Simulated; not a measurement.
The input:

```
crystal:
  lattice:
    - [2.8004162579, 0.0, 0.0]
    - [0.0, 2.8004162579, 0.0]
    - [0.0, 0.0, 26.0010406447]
  atoms:
    - { symbol: Fe, position: [0.5, 0.5, 0.3269099924], spin: 3.21 }
    - { symbol: Co, position: [0.0, 0.0, 0.3807619958], spin: 1.97 }
    - { symbol: Fe, position: [0.5, 0.5, 0.4346139992], spin: 2.99 }
    - { symbol: Co, position: [0.0, 0.0, 0.48745111], spin: 1.94 }
    - { symbol: Fe, position: [0.5, 0.5, 0.5438155382], spin: 2.86 }
    - { symbol: Co, position: [0.0, 0.0, 0.5914735573], spin: 2.01 }
    - { symbol: H, position: [0.3333333333, 0.3333333333, 0.6002548274], spin: 1.0 }
basis:
  ecutwfc: 420
kpoints:
  mp_grid: { grid: [10, 10, 1] }
hamiltonian:
  xc: pbesol
scf:
  occupations: { method: gaussian, width: 0.1 }
output:
  forces: true
  stress: true
  eigenvalues: true
  populations: true
  write_density: true
  write_potential: true
  elf: true
  volumetric_format: npy
magnetization:
  spin_polarized: true
efield:
  axis: 3
  dipole_correction: true
  ramp_width: 0.04
```

Command:
```bash
dft run input.yaml --threads 4 --pin off --max-ram 10240MiB --backend cpu --events-out ev --progress --plain --runs-dir out
```

What does the potential across the slab give for the work function?

The work function is 4.34 eV at the right face and 4.06 eV at the left. The vacuum levels differ by 0.28 eV, so the slab carries a dipole along its normal. The outermost atoms are 7.1 Å apart, which leaves 18.9 Å of vacuum in a cell 26.0 Å high.

The atoms aren't at rest in this cell (largest force 4.4 eV/Å), so the relaxed material can differ.

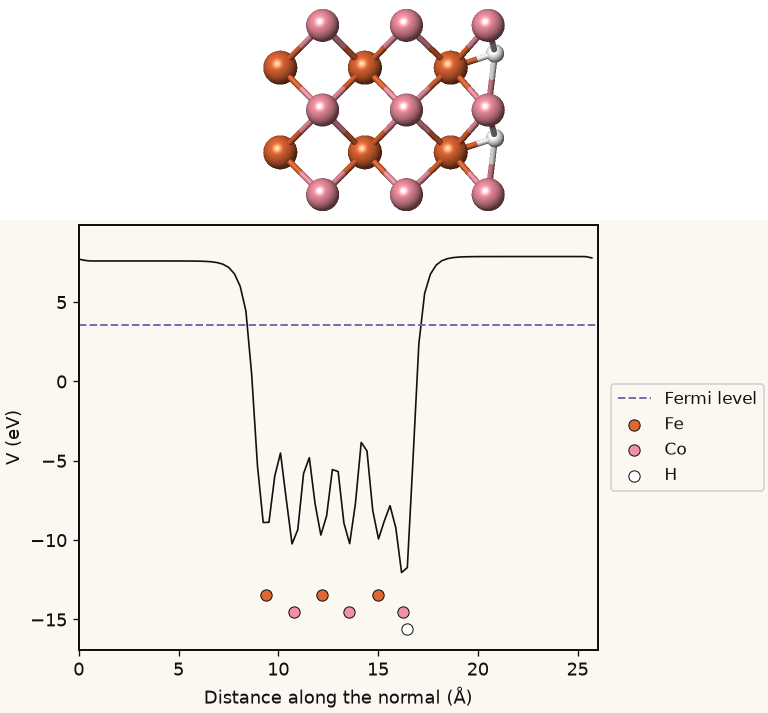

Plane-averaged electrostatic potential energy of an electron across the slab; circles at the bottom mark the heights of the atoms. The structure is drawn too.

Cost: the PBEsol single point behind this (7 atoms in its input) took 52 s (wall time) on 4 threads of Arm Neoverse V2, with a peak memory of 1.1 GiB. The host was shared with other jobs. The program was a development build.
